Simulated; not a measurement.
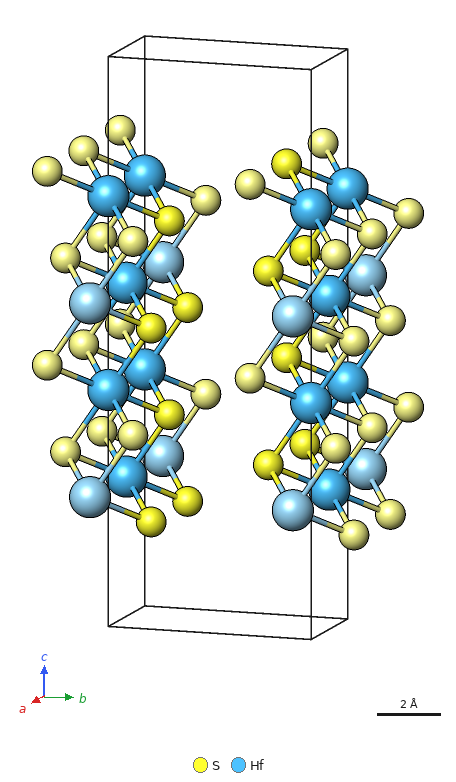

**Figure 1.** The structure as given in the input (ball-and-stick view of the cell of the calculation, with the vacuum cut short, seen slightly off an axis; neighbours outside the cell are drawn fainter). An atom can appear more than once, as a periodic image.

# Single-point calculation of HfS2

HfS2 (slab, 12 atoms in the cell), computed with DFT r2SCAN, scalar-relativistic, plane waves, PAW.

The structure derives from a Materials Project entry. The run did not end well. It belongs to a series of runs on one base structure; here: functional: r2scan.

Input file:
```yaml
crystal:
  lattice:
    - [3.6514120407, 0.0, 0.0]
    - [0.0, 6.8573390589, 0.0]
    - [0.0, 0.0, 26.5947904854]
  atoms:
    - { symbol: S, position: [0.0, 0.2109874413, 0.2820101179] }
    - { symbol: Hf, position: [0.5, 0.0, 0.3216446419] }
    - { symbol: S, position: [0.0, 0.7890125587, 0.3612791659] }
    - { symbol: S, position: [0.5, 0.2109874413, 0.4009136899] }
    - { symbol: Hf, position: [0.0, 0.0, 0.440548214] }
    - { symbol: S, position: [0.5, 0.7890125587, 0.480182738] }
    - { symbol: S, position: [0.0, 0.2109874413, 0.519817262] }
    - { symbol: Hf, position: [0.5, 0.0, 0.559451786] }
    - { symbol: S, position: [0.0, 0.7890125587, 0.5990863101] }
    - { symbol: S, position: [0.5, 0.2109874413, 0.6387208341] }
    - { symbol: Hf, position: [0.0, 0.0, 0.6783553581] }
    - { symbol: S, position: [0.5, 0.7890125587, 0.7179898821] }
basis:
  ecutwfc: 500
kpoints:
  mp_grid: { grid: [7, 4, 1] }
hamiltonian:
  xc: r2scan
scf:
  occupations: { method: gaussian, width: 0.05 }
output:
  forces: true
  stress: true
  eigenvalues: true
  write_density: true
  write_potential: true
  elf: true
  volumetric_format: npy
efield:
  axis: 3
  dipole_correction: true
  ramp_width: 0.04
```

Run on 1 thread of Intel Xeon (Sapphire Rapids), 192 GiB of memory available, shared host.

Command:
```bash
dft run input.yaml --threads 1 --pin off --max-ram 2560MiB --backend cpu --events-out ev --progress --plain --runs-dir out
```

Output:
```
Engine: dft, x86_64-unknown-linux-gnu
Pseudopotentials: kind: paw
Pseudopotential: S, paw, valence charge 6, recommended cutoff 500 eV (meta_gga), S.paw
Pseudopotential: Hf, paw, valence charge 26, recommended cutoff 500 eV (meta_gga), Hf.paw
Functional definition: r2SCAN
  parameter k0 = 0.174
  parameter k1 = 0.065
  parameter a1 = 4.9479
  exchange = r2scan_x(k0 = k0, k1 = k1, a1 = a1)
  correlation = r2scan_c
Crystal: 12 atoms, lattice volume = 665.906 Å³
Basis set: ecut = 500 eV, 16913 PW (Γ), exchange–correlation on 108×216×800 points (64 copies of the dense FFT grid, shifted against one another)
Bands: 92, of which v1, the nominal top of the filled ones, is band 76 counted from 1 (75 counted from 0)
Symmetry: 2 space group operations
k-points: 12 of 28 (time reversal used)
Non-local potential: S, projectors of the file, l = 0: 2, l = 1: 2, l = 2: 2
Non-local potential: Hf, projectors of the file, l = 0: 3, l = 1: 2, l = 2: 2, l = 3: 3
PAW form: soft (Blöchl's): semilocal exchange-correlation on the pseudo side does not see the compensation charge
PAW frozen core: S, regenerated for the run's functional (the file was generated under x = pbe(κ = 0.804, μ = 0.2195149727645171), c = pbe(β = 0.06672455060314922))
PAW frozen core: Hf, regenerated for the run's functional (the file was generated under x = pbe(κ = 0.804, μ = 0.2195149727645171), c = pbe(β = 0.06672455060314922))
PAW one-centre angular grid: S, 302 points (default); XC on 160 Gauss nodes
PAW one-centre angular grid: Hf, 974 points (default); XC on 160 Gauss nodes
Initial density: superposition of atomic densities (neutral atoms: chi_scale 0, normalization atom), corrected by the library's trained network
Initial wavefunctions: pseudopotential atomic-orbital guess
Functional: x = r2scan, c = r2scan; τ floored in thin density (d = 2e-4 eV/Å³)
SCF iter   1: F=—  HF=-70197.483689 eV  |F-HF|=—  |Δ(HF+E_count)|=         —  Δρ=4.61e-3  dr2=2.91e-1  dr2_τ=2.57e-1  ethr=1.77e-3  p=-0.000 e·Å  D=-1.13e-13 V/Å  ΔV_dip=0.00 eV  dr2_dipole=3.87e-8  V_vac-E_F(+/−)=5.39/5.39 eV  ⟨swp⟩=6.8  Hψ=4476  notcnv=0  defer=4
efield: sawtooth ramp at fractional position 0.9800 (placed from the atoms, in the widest stretch of the axis that holds none; the zero of the levels goes with the place), width 0.0400; the density the first Hamiltonian is built on has a dipole p = -0.000 e·Å; the dipole correction subtracts the counter field D = -1.13e-13 V/Å, which shifts the + side's vacuum level by +0.00 eV against the − side's; the planar-averaged density in the ramp window peaks in size at 6.0e-6 e/Å³
preconditioner: auto → Resta (q_TF=auto, 2.133 Å⁻¹)  ε∞=2.7  [insulator: Δε(μ)=1.601 eV  Ē_g=12.066 eV  σ=0.050 eV  W_gap=1.00  n_scr=120 (ndim 8)  ℏωp=15.8 eV  f_vac=0.557  D(μ)=0.00/eV (n_scr^D=0)  ε∞_Penn≈2.7  vacuum switching on, ρ_ref=1.1e-2 e/Å³]
SCF iter   2: F=—  HF=-70197.504770 eV  |F-HF|=—  |Δ(HF+E_count)|=   2.11e-2  Δρ=2.40e-3  dr2=4.15e-2  dr2_τ=6.28e-3  ethr=1.92e-4  p=-0.000 e·Å  D=-2.65e-5 V/Å  ΔV_dip=0.00 eV  dr2_dipole=9.57e-8  V_vac-E_F(+/−)=5.62/5.62 eV  ⟨swp⟩=2.3  Hψ=2251  notcnv=0  defer=132
SCF iter   3: F=—  HF=-70197.507398 eV  |F-HF|=—  |Δ(HF+E_count)|=   2.63e-3  Δρ=1.37e-3  dr2=1.08e-2  dr2_τ=6.24e-4  ethr=2.73e-5  p=0.000 e·Å  D=1.54e-5 V/Å  ΔV_dip=-0.00 eV  dr2_dipole=2.69e-8  V_vac-E_F(+/−)=5.58/5.58 eV  ⟨swp⟩=2.0  Hψ=1654  notcnv=0  defer=132
SCF iter   4: F=—  HF=-70197.510743 eV  |F-HF|=—  |Δ(HF+E_count)|=   3.34e-3  Δρ=6.35e-4  dr2=6.15e-3  dr2_τ=1.25e-4  ethr=7.10e-6  p=-0.000 e·Å  D=-4.14e-5 V/Å  ΔV_dip=0.00 eV  dr2_dipole=1.98e-7  V_vac-E_F(+/−)=5.65/5.64 eV  ⟨swp⟩=2.0  Hψ=1259  notcnv=0  defer=132
SCF iter   5: F=—  HF=-70197.510537 eV  |F-HF|=—  |Δ(HF+E_count)|=   2.06e-4  Δρ=1.45e-4  dr2=2.05e-4  dr2_τ=1.62e-5  ethr=4.05e-6  p=0.000 e·Å  D=9.75e-6 V/Å  ΔV_dip=-0.00 eV  dr2_dipole=1.19e-8  V_vac-E_F(+/−)=5.63/5.63 eV  ⟨swp⟩=3.0  Hψ=2051  notcnv=0  defer=132
SCF iter   6: F=—  HF=-70197.510595 eV  |F-HF|=—  |Δ(HF+E_count)|=   5.85e-5  Δρ=4.89e-5  dr2=1.90e-5  dr2_τ=1.08e-6  ethr=1.35e-7  p=-0.000 e·Å  D=-1.14e-5 V/Å  ΔV_dip=0.00 eV  dr2_dipole=1.39e-8  V_vac-E_F(+/−)=5.63/5.63 eV  ⟨swp⟩=2.0  Hψ=1622  notcnv=0  defer=132
SCF iter   7: F=—  HF=-70197.510662 eV  |F-HF|=—  |Δ(HF+E_count)|=   6.65e-5  Δρ=1.68e-5  dr2=2.68e-6  dr2_τ=1.88e-7  ethr=1.25e-8  p=0.000 e·Å  D=1.25e-5 V/Å  ΔV_dip=-0.00 eV  dr2_dipole=1.80e-8  V_vac-E_F(+/−)=5.62/5.62 eV  ⟨swp⟩=2.0  Hψ=2004  notcnv=0  defer=132
SCF iter   8: F=—  HF=-70197.510665 eV  |F-HF|=—  |Δ(HF+E_count)|=   2.79e-6  Δρ=5.15e-6  dr2=3.57e-7  dr2_τ=1.82e-8  ethr=1.76e-9  p=-0.000 e·Å  D=-1.26e-5 V/Å  ΔV_dip=0.00 eV  dr2_dipole=1.78e-8  V_vac-E_F(+/−)=5.62/5.62 eV  ⟨swp⟩=2.0  Hψ=1860  notcnv=0  defer=132
SCF iter   9: F=—  HF=-70197.510665 eV  |F-HF|=—  |Δ(HF+E_count)|=   3.04e-7  Δρ=2.66e-6  dr2=1.43e-7  dr2_τ=1.04e-8  ethr=6.58e-11  p=0.000 e·Å  D=1.79e-5 V/Å  ΔV_dip=-0.00 eV  dr2_dipole=3.61e-8  V_vac-E_F(+/−)=5.62/5.62 eV  ⟨swp⟩=19.8  Hψ=10649  notcnv=0
```

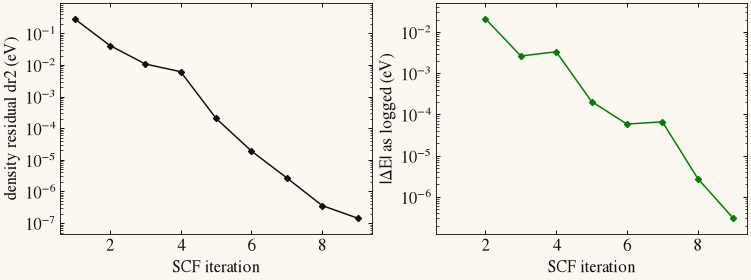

**Figure 2.** Convergence of the self-consistent field: density residual dr2 and size of the energy change against the SCF iteration. The run ended after 9 iterations.

Outcome:

- outcome: stopped at the time limit
- wall time: 3.3 min
- peak memory: 2 GiB

Diagnosis:

The run was cut off by its time limit, so the output is incomplete.
